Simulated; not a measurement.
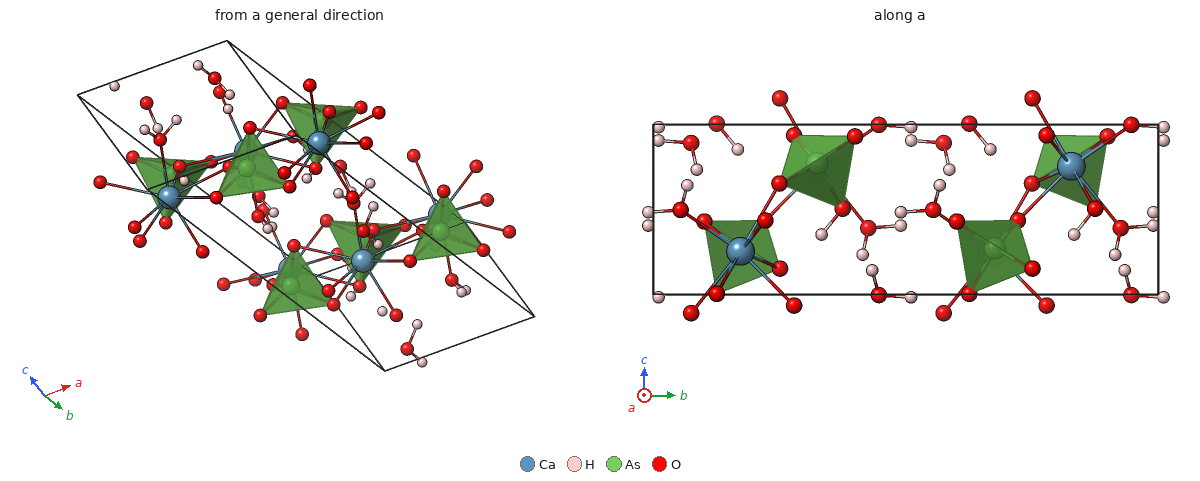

A polyhedral rendering, viewed from a general direction and along the a axis. The conventional unit cell is outlined; an atom on or near a face, edge or corner is repeated at each equivalent position. Some neighbours outside the box are added.

The composition is CaAsH₅O₆.

### What is the coordination of Ca?

Eight O.

### What are the neighbours of H?

One O.

### What extended units do the bonds make?

The contacts within bonding distance build CaAsH5O6 layers parallel to (010).

### Which coordination polyhedra are shown, and how do they join?

The polyhedra are AsO4 tetrahedra; they share no atoms with one another.

The structure was taken from a structure listed in the Materials Project. Earlier steps of the study may have refined or changed the cell and positions. The program was used for an electronic-structure calculation on it.

At this level of theory the cell isn't at rest (stretched, at -5 GPa and force components up to 0.8 eV/Å), so its distances can differ from those at equilibrium, the more so the softer the solid.

The run behind this (26 atoms in its input) took 6.7 min (wall time) on one thread of Arm Neoverse V1. Launch command: `dft run input.yaml --threads 1 --pin off --max-ram 2560MiB --backend cpu --events-out ev --progress --plain --runs-dir out`. The host was shared, and the program was a development build.
